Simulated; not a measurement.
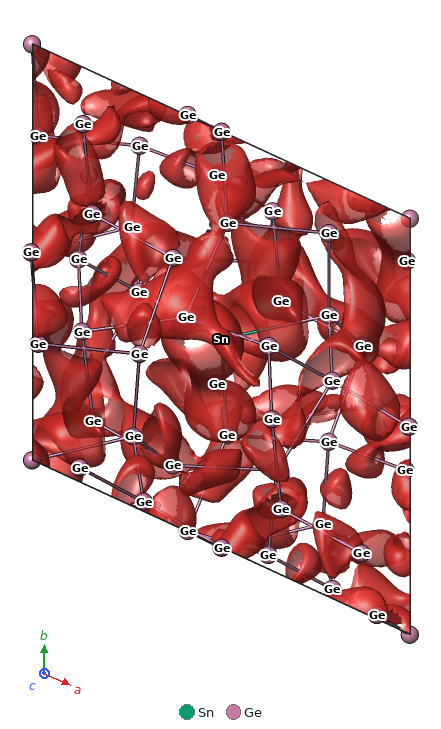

*Sn on a germanium site in Ge (48-site supercell, charge +1 at the neutral defect's positions). Change of density from the neutral defect, for each electron removed, positive where density is lost: red surfaces at +0.002, none at −0.002 1/Å³, in the supercell (defect at the centre) seen along the c axis (the regions close to the nuclei are left out). Cores are masked to 0.9 Å (Sn) and 0.8 Å (Ge).*

Host space group P4_32_12; k mesh 2×2×2, Gaussian smearing of 0.05 eV; spin-polarised; the charge is compensated by a uniform background, with no correction for the cell's size. The defect started at one place with small seeded moments; other sites and spin states weren't tried.

The calculation used DFT PBE, scalar-relativistic, plane waves, PAW.

In a PAW calculation such maps are meaningful between the atoms, not at the nuclei.

> Where does the charge come from or go?

The map is the change of the whole density, so it holds the host's screening as well as the carrier: under 10 % of it stands above the even share that like atoms far from the site hold, and about 15 % lies on the five atoms within 2.7 Å of the site, out of 48. Shares are sums over atomic cells sized by the Bader volumes. Neither charge state keeps a moment in this calculation; in the one with an odd electron count both spins share partly filled bands, which isn't shown to be the ground state. The charged cell has no gap at its Fermi level and the moment changes by less than the charge: the charge is exchanged largely with partly filled bands or levels, so in this small cell it isn't a clean charge state of the defect, whatever the isolated defect does.

Time and hardware: 4 timed runs behind this (inputs of 48 atoms) took 8.7 s to 2.1 min of wall time each, on 8 threads of Intel Xeon 6975P-C (Granite Rapids). Launch command: `dft run input.yaml --threads 8 --pin off --max-ram 16384MiB --backend cpu --events-out ev --progress --plain --runs-dir out`. The machines were shared, so the times are rough. The program was a development build.
